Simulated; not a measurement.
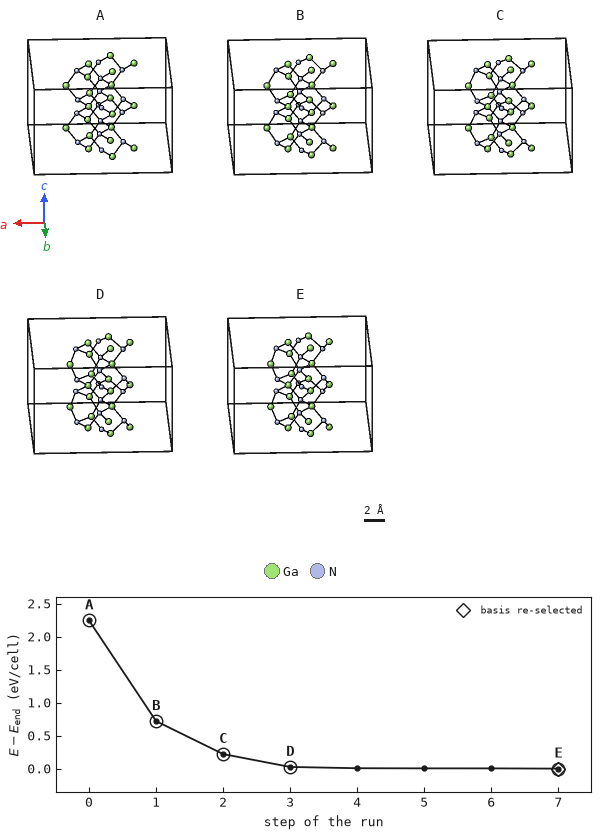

Frames of a relaxation of a wire of composition GaN, marked on the history of the run. The picture is a ball-and-stick view of the 2 repeat of the cell, with the vacuum cut short (origin shifted), seen from a free direction.

Case: wire along [0 0 1], 16 atoms a period.

All numbers below come from DFT PBE, scalar-relativistic, plane waves, PAW. (plane-wave cutoff 420 eV; k-point mesh 1 × 1 × 7; occupations gaussian; smearing width 0.05 eV; collinear spin; cell relaxed at fixed a, b, alpha, beta, gamma; force threshold 0.02 eV/Å; at most 45 steps)

> What happens along the run?

The largest moves relative to the structure's centre, 0.48 Å, are those of Ga atoms. Largest moves by element: Ga 0.48 Å, N 0.11 Å. Along the periodic axis the drawn cell goes c 9.097 → 9.157 Å (+0.7 %). Some distances before and after: Ga–N 1.970 → 1.814 Å, Ga–N 1.970 → 2.010 Å, Ga–N 1.970 → 1.977 Å. Among the angles between lasting bonds that change: N–Ga–N 109.5° → 140.8°, Ga–N–Ga 109.5° → 93.7°, Ga–N–Ga 109.5° → 98.1°. The energy falls by 2.245 eV per cell of the calculation in 6 accepted moves (7 points after the start). Largest force component: 1.9 eV/Å at the start, 0.0075 eV/Å at the end. The SCF was repeated once at an unchanged geometry on a basis and grid sized afresh for the cell, which shifted the energy by 3.7 meV per cell of the calculation at most. The program noted that the starting moments weren't kept. Energy changes below include the shifts from bases selected anew. From step 0 to 1: Ga atoms move most (0.19 Å), energy −1.525 eV per cell of the calculation. From step 1 to 2: Ga atoms move most (0.15 Å), energy −0.499 eV per cell of the calculation. From step 2 to 3: Ga atoms move most (0.16 Å), energy −0.195 eV per cell of the calculation. From step 3 to 7: Ga atoms move most (0.06 Å), energy −25.3 meV per cell of the calculation.

Time and hardware: the PBE cell relaxation behind this (16 atoms in its input) took 8.9 min (wall time) on 4 threads of Arm Neoverse V2, with a peak memory of 2.6 GiB. Launch command: `dft run input.yaml --threads 4 --pin off --max-ram 11264MiB --backend cpu --events-out ev --progress --plain --runs-dir out`. The host was shared, so the time is rough. The program was a development build.
